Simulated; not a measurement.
# Single-point calculation, with input and output: BaSnF6

System: BaSnF6 (R-3, 8 atoms in the cell).
Method: DFT PBEsol, scalar-relativistic, plane waves, PAW, no spin polarisation.

The structure derives from a Materials Project entry. Figures and captions count atoms from 1; the log counts them from 0 in places.

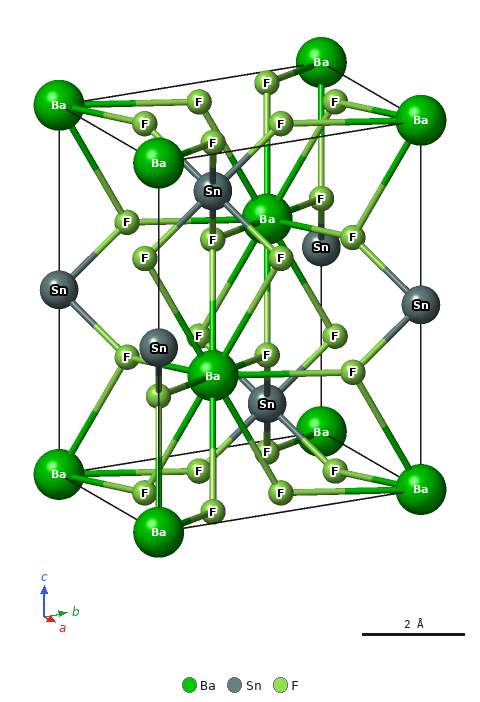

The structure (ball-and-stick view of the cell 3 times as large as that of the calculation, set on its symmetry axes, seen slightly off an axis).

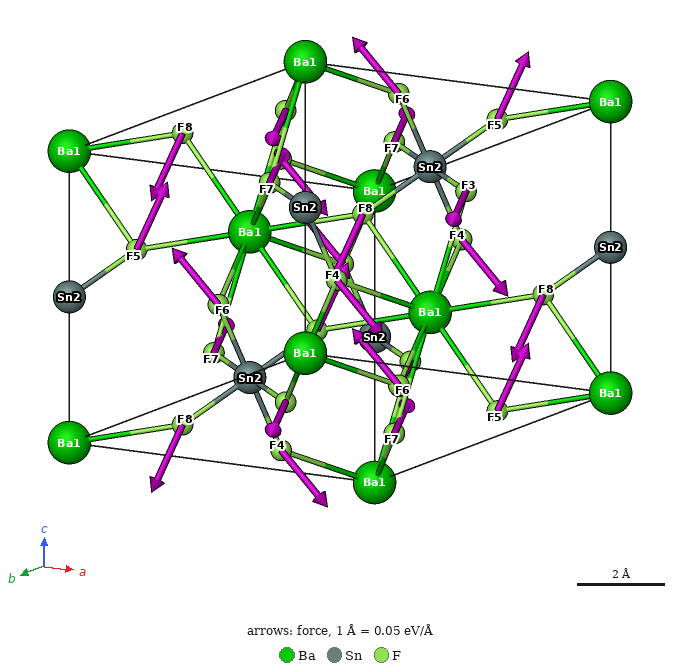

Forces on the atoms as pink arrows (ball-and-stick view of the cell 3 times as large as that of the calculation, set on its symmetry axes, seen at an oblique angle; atoms are numbered from 1 in the order of the input). The largest act on all 6 F atoms (0.09 eV/Å). The geometry is not a stationary point of this energy.

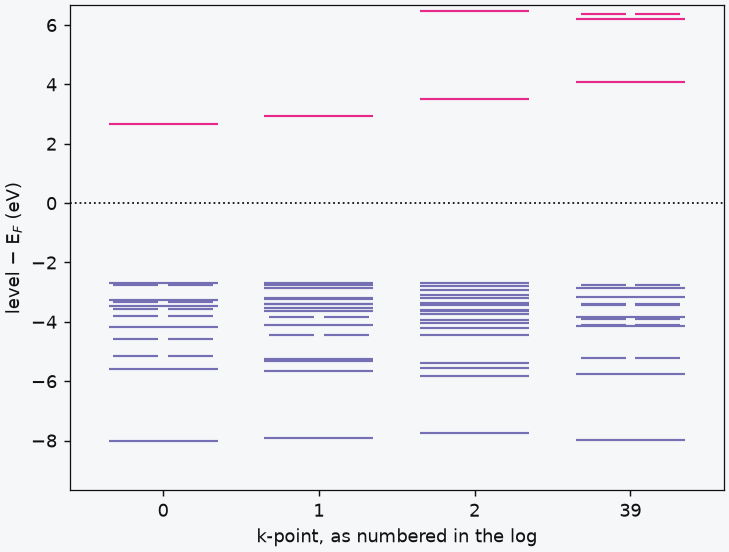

Kohn–Sham levels near the Fermi level (dotted) at the few k-points that the log prints; levels within 0.02 eV of each other stand side by side. Among these points the highest filled and lowest empty levels are 5.35 eV apart, which is the gap on the mesh.

The input that produced these results follows, with the program's output.

### The input
```yaml
crystal:
  lattice:
    - [3.701286472, 2.136938741, 2.4687373207]
    - [-3.701286472, 2.136938741, 2.4687373207]
    - [0.0, -4.273877482, 2.4687373207]
  atoms:
    - { symbol: Ba, position: [0.0, 0.0, 0.0] }
    - { symbol: Sn, position: [0.5, 0.5, 0.5] }
    - { symbol: F, position: [0.27023798, 0.16388079, 0.56937845] }
    - { symbol: F, position: [0.56937845, 0.27023798, 0.16388079] }
    - { symbol: F, position: [0.83611921, 0.43062155, 0.72976202] }
    - { symbol: F, position: [0.43062155, 0.72976202, 0.83611921] }
    - { symbol: F, position: [0.72976202, 0.83611921, 0.43062155] }
    - { symbol: F, position: [0.16388079, 0.56937845, 0.27023798] }
basis:
  ecutwfc: 420
kpoints:
  mp_grid: { grid: [6, 6, 6] }
hamiltonian:
  xc: pbesol
scf:
  occupations: { method: gaussian, width: 0.1 }
output:
  forces: true
  stress: true
  eigenvalues: true
```

Run as:
```bash
dft run input.yaml --threads 4 --pin off --max-ram 5120MiB --backend cpu --events-out ev --progress --plain --runs-dir out
```

### Output
```
Engine: dft, aarch64-unknown-linux-gnu
Pseudopotentials: kind: paw
Pseudopotential: Ba, paw, valence charge 10, recommended cutoff 420 eV (normal), Ba.paw
Pseudopotential: Sn, paw, valence charge 14, recommended cutoff 420 eV (normal), Sn.paw
Pseudopotential: F, paw, valence charge 7, recommended cutoff 420 eV (normal), F.paw
Functional definition: PBEsol
  exchange = pbesol_x
  correlation = pbesol_c
Crystal: 8 atoms, lattice volume = 117.158 Å³
Basis set: ecut = 420 eV, 2271 PW (Γ), exchange–correlation on 72×72×72 points (8 copies of the dense FFT grid, shifted against one another)
Bands: 41, of which v1, the nominal top of the filled ones, is band 33 counted from 1 (32 counted from 0)
Symmetry: 6 space group operations
Space group: R-3 (ITA 148), of the structure as read, at distance tolerance 4.9e-5 Å
k-points: 40 of 216
Non-local potential: Ba, projectors of the file, l = 0: 3, l = 1: 2, l = 2: 2, l = 3: 2
Non-local potential: Sn, projectors of the file, l = 0: 2, l = 1: 2, l = 2: 2, l = 3: 2
Non-local potential: F, projectors of the file, l = 0: 2, l = 1: 2, l = 2: 1
PAW form: soft (Blöchl's): semilocal exchange-correlation on the pseudo side does not see the compensation charge
PAW frozen core: Ba, regenerated for the run's functional, and the local potential with it (the file was generated under x = pbe(κ = 0.804, μ = 0.2195149727645171), c = pbe(β = 0.06672455060314922))
PAW frozen core: Sn, regenerated for the run's functional, and the local potential with it (the file was generated under x = pbe(κ = 0.804, μ = 0.2195149727645171), c = pbe(β = 0.06672455060314922))
PAW frozen core: F, regenerated for the run's functional, and the local potential with it (the file was generated under x = pbe(κ = 0.804, μ = 0.2195149727645171), c = pbe(β = 0.06672455060314922))
PAW one-centre angular grid: Ba, 194 points (default); XC on 64 Gauss nodes
PAW one-centre angular grid: Sn, 590 points (default); XC on 64 Gauss nodes
PAW one-centre angular grid: F, 110 points (default); XC on 64 Gauss nodes
Initial density: superposition of atomic densities (neutral atoms: chi_scale 0, normalization atom), corrected by the library's trained network
Initial wavefunctions: pseudopotential atomic-orbital guess
Functional: x = pbesol(κ = 0.804, μ = 0.12345679012345678), c = pbesol(β = 0.046)
SCF iter   1: F=—  HF=-16623.024361 eV  |F-HF|=—  |Δ(HF+E_count)|=         —  Δρ=1.39e-2  dr2=1.43e-1  ethr=1.77e-3  ⟨swp⟩=10.2  Hψ=9099  notcnv=0  defer=30
preconditioner: auto → Resta (q_TF=auto, 2.479 Å⁻¹)  ε∞=3.3  [insulator: Δε(μ)=5.211 eV  Ē_g=18.207 eV  σ=0.100 eV  W_gap=1.00  n_scr=24 (ndim 8)  ℏωp=27.9 eV  f_vac=0.055  D(μ)=0.00/eV (n_scr^D=0)  ε∞_Penn≈3.3]
SCF iter   2: F=—  HF=-16622.980876 eV  |F-HF|=—  |Δ(HF+E_count)|=   4.35e-2  Δρ=2.16e-3  dr2=1.88e-3  ethr=2.17e-4  ⟨swp⟩=2.3  Hψ=2916  notcnv=0  defer=75
SCF iter   3: F=—  HF=-16622.980781 eV  |F-HF|=—  |Δ(HF+E_count)|=   9.48e-5  Δρ=8.57e-4  dr2=5.56e-4  ethr=2.85e-6  ⟨swp⟩=2.0  Hψ=2744  notcnv=0  defer=35
automatic band count: iteration 3 solves 40 bands in place of 41: the levels show a gap, and the empty bands left out lie too high to hold charge; the band table lists the bands solved (type scf.n_extra_bands for more)
SCF iter   4: F=—  HF=-16622.980996 eV  |F-HF|=—  |Δ(HF+E_count)|=   2.15e-4  Δρ=2.52e-4  dr2=4.44e-5  ethr=8.43e-7  ⟨swp⟩=2.0  Hψ=2879  notcnv=0  defer=35
SCF iter   5: F=—  HF=-16622.981034 eV  |F-HF|=—  |Δ(HF+E_count)|=   3.82e-5  Δρ=3.23e-5  dr2=1.18e-6  ethr=6.73e-8  ⟨swp⟩=2.1  Hψ=2404  notcnv=0  defer=35
SCF iter   6: F=-16622.981037 eV  HF=-16622.981037 eV  |F-HF|=4.07e-8  |Δ(HF+E_count)|=   2.46e-6  Δρ=4.09e-6  dr2=2.94e-8  ethr=1.52e-10  ⟨swp⟩=10.9  Hψ=9009  notcnv=0
SCF 1 converged in 6 iterations: F = -16622.981037 eV  dr2 = 2.94e-8
  greatest PAW one-centre occupation: 0.998 electrons in one spin orbital (limit 2), on the Sn atom at site 1 (counted from 0), in its partial waves of l = 2
SCF converged after 6 iterations
Free energy (F): -16622.981037 eV
Harris-Foulkes:  -16622.981037 eV  (|F-HF|=4.07e-8)
Internal energy: -16622.981037 eV  (E = F + TS)
E sigma→0 (E₀):  -16622.981037 eV
Fermi energy:    5.899175 eV
--- Per-component energies (eV) ---
  E_band       = -350.614220
  E_kinetic    = 1593.687520
  E_local      = -5034.091405  (includes V_loc(G=0)·N_el)
  E_nonlocal   = 473.518829
  E_hartree    = 2129.851878
  E_xc         = -1013.945694
  E_vxc        = -836.781669  (∫ρ·V_xc dr)
  E_paw        = -10380.400331  (= ΣΔE_a)
  E_vpaw       = -806.669587  (= ΣTr[D̂ρ^β])
  E_aug_tail   = 0.012125  (compensation charges beyond the density's cutoff)
  E_ewald      = -4392.304888
  E_core_change = 0.690929  (= ΣΔE_core)
  E_smearing   = -0.000000  (= −TS)
  E_closure    = 0.000000  (closes the sum)
  Σ components = -16622.981037   (vs F -16622.981037, Δ=0.00e0)
--- Forces (eV/Å), atoms counted from 1 ---
  atom   1  Ba     0.00000000     0.00000000     0.00000000
  atom   2  Sn     0.00000000    -0.00000000     0.00000000
  atom   3  F     -0.03282830    -0.04433839    -0.06790917
  atom   4  F      0.05481232    -0.00626095    -0.06790917
  atom   5  F      0.02198402    -0.05059934     0.06790917
  atom   6  F     -0.05481232     0.00626095     0.06790917
  atom   7  F      0.03282830     0.04433839     0.06790917
  atom   8  F     -0.02198402     0.05059934    -0.06790917
  max |Σ_I F_I| component: 6.94e-18 eV/Å
--- Stress (GPa, compression-positive) ---
       -0.247499      -0.000001      -0.000000
        0.000001      -0.247499       0.000000
       -0.000000       0.000000      -0.419496
  P = ⅓ Tr σ = -0.3048 GPa (-3.048 kbar)
--- Band table (eV; the first three rows and the last of 40) ---
  k-point 0: bands = ["-19.7491", "-17.4322", "-17.4322", "-17.1746", "-16.5568", "-16.4739", "-16.4739", "-14.8551", "-14.8551", "-14.8446", "-13.7342", "-13.7342", "-4.8856", "-4.8856", "-4.8847", "-2.1168", "0.3134", "0.7387", "0.7387", "1.3288", "1.3288", "1.7390", "2.0945", "2.0945", "2.3197", "2.3197", "2.4414", "2.5729", "2.5729", "2.6353", "3.1361", "3.1361", "3.2103", "8.5708", "13.0276", "13.0276", "13.6326", "13.7704", "13.7704", "14.3873"]
  k-point 1: bands = ["-19.7385", "-17.4352", "-17.4287", "-17.1751", "-16.5702", "-16.4905", "-16.4671", "-14.8552", "-14.8543", "-14.8441", "-13.7343", "-13.7289", "-4.9152", "-4.8785", "-4.8685", "-2.0299", "0.2296", "0.5633", "0.6590", "1.4444", "1.4526", "1.8012", "2.0626", "2.0701", "2.2730", "2.3520", "2.4839", "2.5075", "2.6623", "2.6859", "3.0398", "3.1255", "3.2177", "8.8347", "12.8677", "12.9520", "13.3087", "13.4719", "13.8020", "14.1734"]
  k-point 2: bands = ["-19.7168", "-17.4447", "-17.4233", "-17.1667", "-16.6167", "-16.5096", "-16.4522", "-14.8553", "-14.8531", "-14.8429", "-13.7344", "-13.7185", "-4.9724", "-4.8646", "-4.8366", "-1.8391", "0.0761", "0.3589", "0.5118", "1.4566", "1.7016", "1.8682", "1.9461", "2.1662", "2.2715", "2.3137", "2.4687", "2.5337", "2.7016", "2.7873", "2.9819", "3.0991", "3.2221", "9.3914", "12.3772", "12.7644", "12.7897", "13.3215", "13.9503", "14.1896"]
  k-point 39: bands = ["-19.6487", "-17.5026", "-17.5026", "-16.9873", "-16.6974", "-16.4813", "-16.4813", "-14.8512", "-14.8512", "-14.8378", "-13.8019", "-13.8019", "-5.0258", "-4.7652", "-4.7652", "-2.0933", "0.1551", "0.6705", "0.6705", "1.7612", "1.7939", "1.7939", "2.0096", "2.0096", "2.0668", "2.4731", "2.4731", "2.4991", "2.4991", "2.7523", "3.0280", "3.1560", "3.1560", "9.9886", "12.1121", "12.2708", "12.2708", "13.9783", "13.9783", "15.2165"]
```

### Summary

```json
{"quantity": "outcome", "value": "converged"}
{"quantity": "space group (tolerance 0.01 Å)", "value": "R-3 (148)"}
{"quantity": "electrons treated", "value": "66"}
{"quantity": "free energy", "value": "−16622.9810 eV"}
{"quantity": "Fermi energy", "value": "5.899 eV"}
{"quantity": "gap on the k-point mesh", "value": "5.35 eV"}
{"quantity": "pressure", "value": "−0.30 GPa"}
{"quantity": "largest force (length of the vector)", "value": "0.087 eV/Å"}
{"quantity": "hardware", "value": "4 threads of an Arm (aarch64) CPU, shared host"}
{"quantity": "wall time", "value": "3.9 s (CPU time 15 s)"}
{"quantity": "peak memory", "value": "0.53 GiB"}
```
